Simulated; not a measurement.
Run report: ZrO2, band-structure calculation (part 2 of 2)

The same run, continued: ZrO2 (P2₁/c, 12 atoms in the cell); DFT, HSE06, plane waves, PAW, no spin polarisation; cutoff 420 eV, 4×4×4 k-mesh, fixed occupations. The structure derives from a Materials Project entry. The geometry comes from this level: r2SCAN (a point of a series of strains). It belongs to a series of runs on one base structure; here: hydrostatic strain -3.0%.

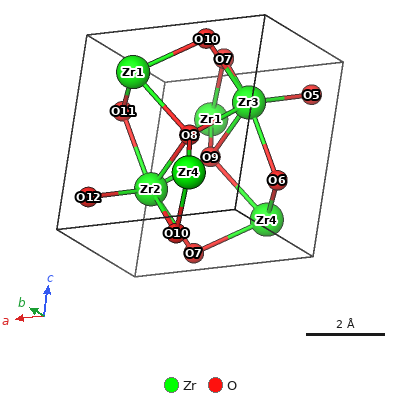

Fig. 1: The structure as given in the input (ball-and-stick view of the cell of the calculation, seen at an oblique angle; atoms are numbered from 1 in the order of the input).

### Output, continued
```
  k-point 1: bands = ["-39.1875", "-39.1141", "-39.0906", "-39.0866", "-16.8073", "-16.7140", "-16.6373", "-16.3046", "-16.2844", "-15.9552", "-15.9244", "-15.9031", "-15.8453", "-15.7931", "-15.7399", "-15.7343", "-8.4661", "-7.6044", "-7.4983", "-7.1627", "-6.6470", "-6.4598", "-6.1645", "-5.8702", "5.1943", "5.3424", "5.8264", "6.1079", "6.2747", "6.5337", "7.1035", "7.2592", "7.2665", "7.5947", "7.9025", "7.9999", "8.4175", "8.4842", "8.7317", "8.8402", "9.0432", "9.2257", "9.3673", "9.5161", "10.0574", "10.4521", "10.4772", "10.5700", "16.6793", "17.0475", "17.4414", "17.7036", "18.2248", "18.4489", "18.7480"]
  k-point 2: bands = ["-39.1505", "-39.1505", "-39.0890", "-39.0890", "-16.5823", "-16.5823", "-16.5129", "-16.5129", "-16.2429", "-16.2429", "-15.9014", "-15.9014", "-15.8572", "-15.8572", "-15.7754", "-15.7754", "-7.7239", "-7.7239", "-7.4724", "-7.4724", "-6.5153", "-6.5153", "-6.1836", "-6.1836", "5.4455", "5.4455", "6.3077", "6.3077", "6.7167", "6.7167", "7.0158", "7.0158", "7.3233", "7.3233", "7.8058", "7.8058", "8.0480", "8.0480", "8.4865", "8.4865", "8.9268", "8.9268", "9.9350", "9.9350", "9.9725", "9.9725", "10.4920", "10.4920", "16.8007", "16.8007", "17.5033", "17.5033", "18.4286", "18.4286", "19.0388"]
  k-point 29: bands = ["-39.1325", "-39.1325", "-39.1066", "-39.1066", "-16.8609", "-16.8609", "-16.7556", "-16.7556", "-15.8886", "-15.8886", "-15.8240", "-15.8240", "-15.7923", "-15.7923", "-15.6893", "-15.6893", "-7.9349", "-7.9349", "-7.6182", "-7.6182", "-6.2833", "-6.2833", "-6.0273", "-6.0273", "5.8266", "5.8266", "6.1211", "6.1211", "6.4385", "6.4385", "7.0101", "7.0101", "7.5198", "7.5198", "7.8164", "7.8164", "8.3711", "8.3711", "8.4731", "8.4731", "9.2031", "9.2031", "9.4560", "9.4560", "9.6892", "9.6892", "10.1145", "10.1145", "17.2490", "17.2490", "17.3000", "17.3000", "17.6512", "17.6512", "18.2929"]
```

### File v_z.tsv
```
# z_ang	v_es[eV]	v_tot[eV]
# format = dft-planar-average/11
# xc	hse06
# density_cutoff_ev	1680
# datasets	Zr=:simpson_from_first_knot:soft:fock:shift=0	O=:simpson_from_first_knot:soft:fock:shift=0
# lattice	4.999295407	0.000000000	0.001238526
# lattice	0.000000000	5.069148523	0.000000000
# lattice	-0.846368769	0.000000000	5.101131535
# sites	12
# site	40	2.942534077	4.869169939	4.032657806
# site	40	3.365718462	2.734552845	1.482092039
# site	40	0.787208175	2.334595677	3.620278022
# site	40	1.210392560	0.199978584	1.069712255
# site	8	-0.240408480	0.644887609	4.136534276
# site	8	0.182775905	1.889686652	1.585968508
# site	8	2.775702634	1.320743190	0.064616884
# site	8	1.800408388	3.855317452	2.487187409
# site	8	2.352518249	1.213831071	2.615182652
# site	8	1.377224004	3.748405333	5.037753177
# site	8	3.970150732	3.179461870	3.516401553
# site	8	4.393335117	4.424260914	0.965835786
0.000000	9.098127e0	3.015199e-1
0.143635	9.126792e0	3.156324e-1
0.287270	8.980295e0	3.974625e-2
0.430906	8.263031e0	-9.071130e-1
0.574541	7.158753e0	-2.285959e0
0.718176	5.572312e0	-4.179055e0
0.861811	3.503170e0	-6.545089e0
1.005447	1.426551e0	-8.889887e0
1.149082	-8.175537e-2	-1.060429e1
1.292717	-5.929113e-1	-1.120342e1
1.436352	-8.175537e-2	-1.060429e1
1.579988	1.426551e0	-8.889887e0
1.723623	3.503170e0	-6.545089e0
1.867258	5.572312e0	-4.179055e0
2.010893	7.158753e0	-2.285959e0
2.154529	8.263031e0	-9.071130e-1
2.298164	8.980295e0	3.974625e-2
2.441799	9.126792e0	3.156324e-1
2.585434	9.098127e0	3.015199e-1
2.729070	9.126792e0	3.156324e-1
2.872705	8.980295e0	3.974625e-2
3.016340	8.263031e0	-9.071130e-1
3.159975	7.158753e0	-2.285959e0
3.303611	5.572312e0	-4.179055e0
3.447246	3.503170e0	-6.545089e0
3.590881	1.426551e0	-8.889887e0
3.734516	-8.175537e-2	-1.060429e1
3.878152	-5.929113e-1	-1.120342e1
4.021787	-8.175537e-2	-1.060429e1
4.165422	1.426551e0	-8.889887e0
4.309057	3.503170e0	-6.545089e0
4.452692	5.572312e0	-4.179055e0
4.596328	7.158753e0	-2.285959e0
4.739963	8.263031e0	-9.071130e-1
4.883598	8.980295e0	3.974625e-2
5.027233	9.126792e0	3.156324e-1
```

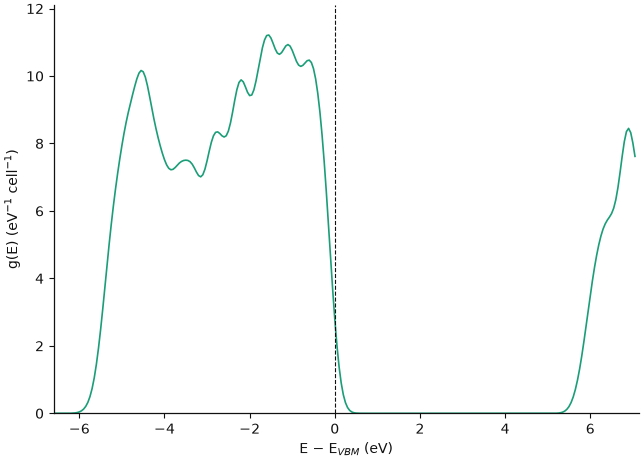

Fig. 2: Density of states (the curve is built from the levels of the k mesh with Gaussians 0.4 eV wide, which also blur the band edges), with energies from the valence-band top. There is a gap of 5.70 eV on the k-point mesh. Small ripples come from the finite k-point mesh.

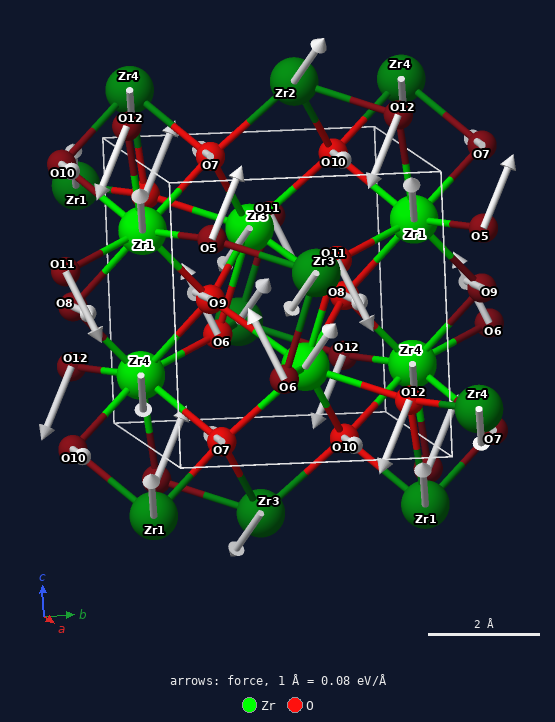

Fig. 3: Forces on the atoms as white arrows (ball-and-stick view of the cell of the calculation, seen slightly off an axis; neighbours outside the cell are drawn fainter; atoms are numbered from 1 in the order of the input). The largest act on O5, O6, O11, O12 (0.12 eV/Å); all 4 Zr atoms (0.11 eV/Å); O7, O8, O9, O10 (0.10 eV/Å). The geometry is not a stationary point of this energy.

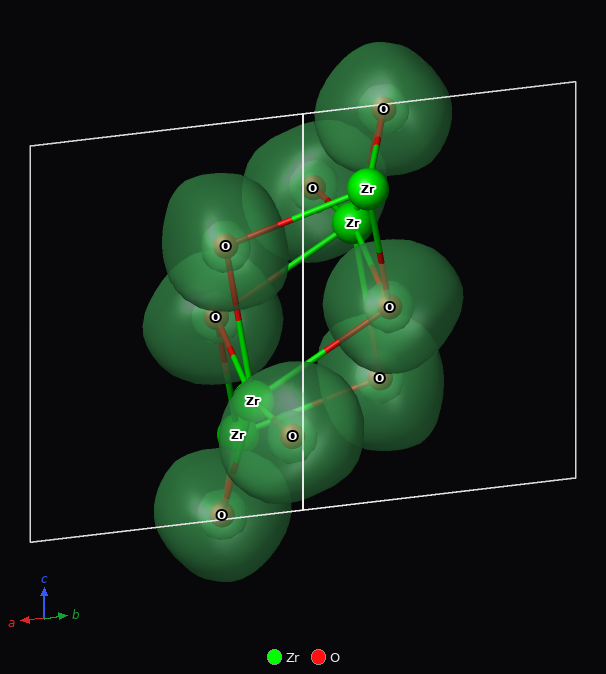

Fig. 4: Isosurface of the electron localisation function at 0.65 (green), seen along [110]. Core shells and regions of very low density are left out. Sticks mark near contacts. The outline is the cell set on symmetry axes. Values along some short contacts: Zr–O (2.01 Å): the ELF peaks at about 0.85 in the valence shell of O, 0.6 Å from its nucleus, and drops to about 0.25 between the two atoms. Zr–O (2.09 Å): the ELF peaks at about 0.85 in the valence shell of O, 0.6 Å from its nucleus, and drops to about 0.20 between the two atoms. The plotted fields are those of the smooth pseudo-waves, so they aren't physical inside the PAW spheres.

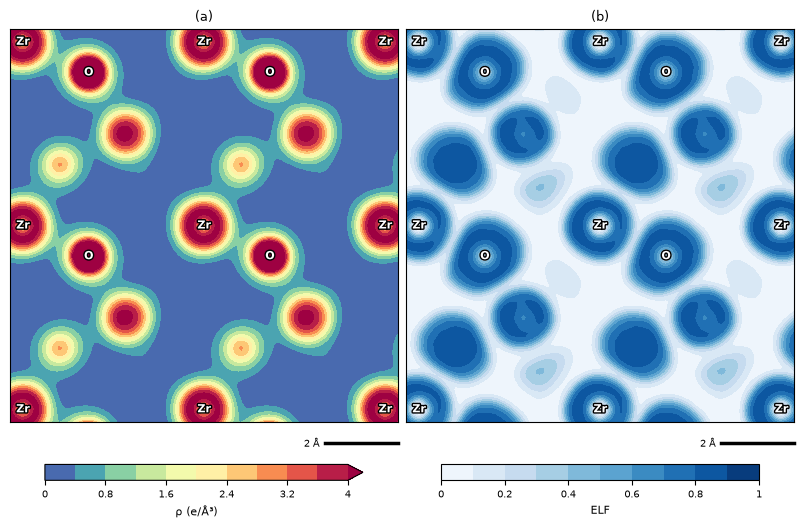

Fig. 5: (a) valence charge density (pseudo); (b) ELF on the (001) plane of the conventional cell. The section cuts through Zr and O sites. Zr–O (2.01 Å): ρ is about 0.85 e/Å³ halfway; the ELF peaks at about 0.85 in the valence shell of O, 0.6 Å from its nucleus, and drops to about 0.25 between the two atoms. Away from the nuclei the density in this plane falls to 0.04 e/Å³ at its lowest. The strong features right at Zr lie inside the PAW spheres (semicore, d or f shells) and say nothing about bonding.

This output came from the following input.

### Input file
```yaml
crystal:
  lattice:
    - [4.9992954068, 0.0, 0.0012385262]
    - [0.0, 5.0691485228, 0.0]
    - [-0.8463687694, 0.0, 5.1011315349]
  atoms:
    - { symbol: Zr, position: [0.7223969065, 0.9605498669, 0.7903664258] }
    - { symbol: Zr, position: [0.7223969065, 0.5394501331, 0.2903664258] }
    - { symbol: Zr, position: [0.2776030935, 0.4605498669, 0.7096335742] }
    - { symbol: Zr, position: [0.2776030935, 0.0394501331, 0.2096335742] }
    - { symbol: O, position: [0.0891921807, 0.1272181326, 0.8108835815] }
    - { symbol: O, position: [0.0891921807, 0.3727818674, 0.3108835815] }
    - { symbol: O, position: [0.5573403793, 0.2605453725, 0.0125318477] }
    - { symbol: O, position: [0.4426596207, 0.7605453725, 0.4874681523] }
    - { symbol: O, position: [0.5573403793, 0.2394546275, 0.5125318477] }
    - { symbol: O, position: [0.4426596207, 0.7394546275, 0.9874681523] }
    - { symbol: O, position: [0.9108078193, 0.6272181326, 0.6891164185] }
    - { symbol: O, position: [0.9108078193, 0.8727818674, 0.1891164185] }
kpoints:
  mp_grid: { grid: [4, 4, 4] }
  band_path:
    path:
      - [0.0, 0.0, 0.0]
      - [0.0, 0.5, 0.0]
      - [0.0, 0.5, 0.5]
      - [0.0, 0.0, 0.5]
      - [-0.5, 0.0, 0.5]
      - [-0.5, 0.5, 0.5]
      - [-0.5, 0.5, 0.0]
      - [-0.5, 0.0, 0.0]
      - [-0.5, 0.0, 0.1666666667]
      - [0.161458, 0.0, -0.177083]
      - [0.416667, 0.0, 0.270833]
    npoints: 1
hamiltonian:
  xc: hse06
scf:
  occupations: { method: fixed }
  n_extra_bands: 7
output:
  forces: true
  stress: true
  eigenvalues: true
  write_density: true
  write_potential: true
  elf: true
  volumetric_format: npy
```

### Summary

```json
{"quantity": "outcome", "value": "converged"}
{"quantity": "space group (tolerance 0.01 Å)", "value": "P2₁/c (14)"}
{"quantity": "electrons treated", "value": "96"}
{"quantity": "free energy", "value": "−21304.1228 eV"}
{"quantity": "Fermi energy", "value": "10.659 eV"}
{"quantity": "gap on the k-point mesh", "value": "5.70 eV"}
{"quantity": "pressure", "value": "16.37 GPa"}
{"quantity": "largest force (length of the vector)", "value": "0.117 eV/Å"}
{"quantity": "hardware", "value": "1 × NVIDIA H100 80GB HBM3, 2 threads of AMD EPYC (Zen 3), 144 GiB of memory available, shared host"}
{"quantity": "wall time", "value": "82 s (CPU time 2.4 min)"}
{"quantity": "peak memory", "value": "3.7 GiB"}
```

### Remarks

The program warns: the exchange loop's threshold is looser than advised for the stress; the SCF threshold is looser than advised for the printed stress.
